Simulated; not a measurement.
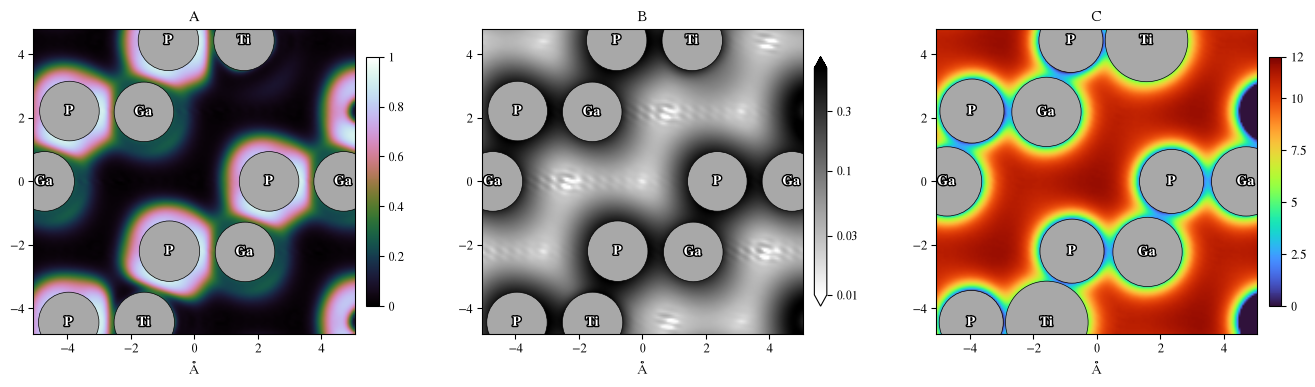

TiGa15P16 (cell charge +1, with a compensating background) (cell with a defect): 3 fields on the (101̄) plane of the calculation cell, with unlabelled colour scales. Grey discs cover the atomic cores.

The program warned that a starting moment wasn't kept; spin-polarised, but the moments vanished.

The calculation used an electronic-structure code, DFT PBEsol, scalar-relativistic, plane waves, PAW.

```yaml
crystal:
  lattice:
    - [-5.43845, 5.43845, -5.43845]
    - [5.43845, -5.43845, -5.43845]
    - [-5.43845, -5.43845, 5.43845]
  atoms:
    - { symbol: Ti, position: [0.49935, 0.25048, 0.24980] }
    - { symbol: Ga, position: [0.24955, 0.25049, 0.50333] }
    - { symbol: Ga, position: [0.99944, 0.25048, 0.74981] }
    - { symbol: Ga, position: [0.75296, 0.00057, 0.24979] }
    - { symbol: Ga, position: [0.75294, 0.25048, 0.99990] }
    - { symbol: Ga, position: [0.49948, 0.00057, 0.50328] }
    - { symbol: Ga, position: [0.24599, 0.99700, 0.74641] }
    - { symbol: Ga, position: [0.99944, 0.75050, 0.24980] }
    - { symbol: Ga, position: [0.99603, 0.99698, 0.99629] }
    - { symbol: Ga, position: [0.74938, 0.75388, 0.49973] }
    - { symbol: Ga, position: [0.49941, 0.75046, 0.74978] }
    - { symbol: Ga, position: [0.24953, 0.50399, 0.24980] }
    - { symbol: Ga, position: [0.24598, 0.74708, 0.99634] }
    - { symbol: Ga, position: [0.00285, 0.50037, 0.49968] }
    - { symbol: Ga, position: [0.74939, 0.50040, 0.75320] }
    - { symbol: Ga, position: [0.49947, 0.50396, 0.99989] }
    - { symbol: P, position: [0.49948, 0.99783, 0.24980] }
    - { symbol: P, position: [0.24896, 0.99997, 0.49925] }
    - { symbol: P, position: [0.99951, 0.00104, 0.74985] }
    - { symbol: P, position: [0.74995, 0.75045, 0.24982] }
    - { symbol: P, position: [0.74887, 0.99995, 0.99926] }
    - { symbol: P, position: [0.49946, 0.75043, 0.50031] }
    - { symbol: P, position: [0.24997, 0.75050, 0.74984] }
    - { symbol: P, position: [0.99940, 0.50101, 0.24979] }
    - { symbol: P, position: [0.99951, 0.75054, 0.00036] }
    - { symbol: P, position: [0.75212, 0.50313, 0.50245] }
    - { symbol: P, position: [0.49948, 0.50100, 0.74977] }
    - { symbol: P, position: [0.24665, 0.25048, 0.24980] }
    - { symbol: P, position: [0.24896, 0.49992, 0.99929] }
    - { symbol: P, position: [0.99941, 0.25048, 0.50032] }
    - { symbol: P, position: [0.74996, 0.25048, 0.74977] }
    - { symbol: P, position: [0.49948, 0.25048, 0.99716] }
```

**Which field does each panel show? The fields are: electron localisation function, electrostatic potential energy of an electron and valence pseudo-density.**

Panel A: electron localisation function. Panel B: valence pseudo-density. Panel C: electrostatic potential energy of an electron (low next to the atoms, rising into the space between them). From the grid: Ga–P (2.35 Å): ρ is about 0.55 e/Å³ halfway; the ELF peaks at about 0.90 in the valence shell of P, 0.9 Å from its nucleus, and is about 0.75 at the midpoint.

Timing: the PBEsol relaxation behind this (32 atoms in its input) took 2.9 min of wall time on 4 threads of Intel Xeon at 2.7 GHz, with a peak memory of 2.6 GiB. The command was `dft run input.yaml --threads 4 --pin off --max-ram 8192MiB --backend cpu --events-out ev --progress --plain --runs-dir out`. The host was shared with other jobs. The program was a development build.
